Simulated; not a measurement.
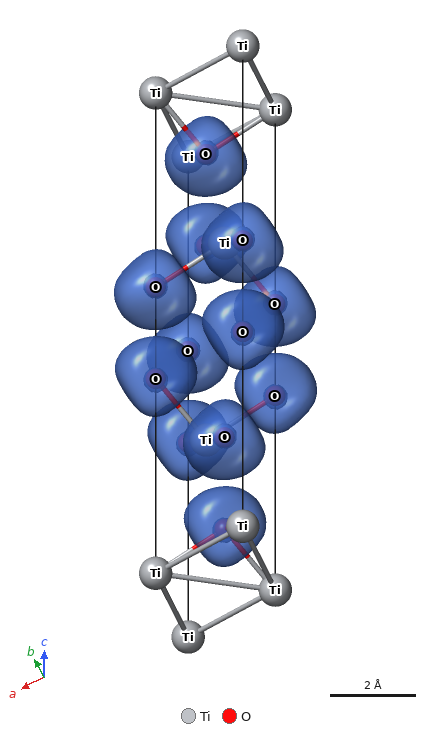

The picture shows: TiO₂. Isosurface of the ELF at 0.6 (blue), seen at an oblique angle. Core shells and regions of very low density are left out. Sticks mark near contacts.

Space group R-3m; a cell that goes back to a database of computed crystals (as listed there, or changed since), not necessarily the ambient phase; computed pressure about 10 GPa in this cell.

Theory: Kohn-Sham DFT of a periodic cell, r2SCAN, built-in PAW.

In a PAW calculation such maps are meaningful between the atoms, not at the nuclei.

Question: Where are the electrons localised?

Answer: The surface consists of six regions wrapped around O (the valence shell of each), counted in one cell of 9 atoms. Regions shared between cells count once. Profiles from the grid: Ti–O (1.94 Å): the ELF peaks at about 0.80 in the valence shell of O, 0.6 Å from its nucleus, and is about 0.20 at the midpoint (no shared electron pair shows on this line). Ti–Ti (2.93 Å): the ELF is about 0.10 at the midpoint (no localised pair shows between them).

Question: Metal or insulator at this level of theory?

Answer: It is gapped, with a Kohn–Sham gap of 2.7 eV on the k-point mesh (the band edges may lie off the mesh, which would make the gap smaller).

Run time: the r2SCAN cell relaxation behind this (3 atoms in its input) took 2 min of wall time on 2 threads of Arm Neoverse V1, with a peak memory of 0.57 GiB. The command was `dft run input.yaml --threads 2 --pin off --max-ram 5632MiB --backend cpu --events-out ev --progress --plain --runs-dir out`. The host was shared, so the time is rough. The program was a development build.
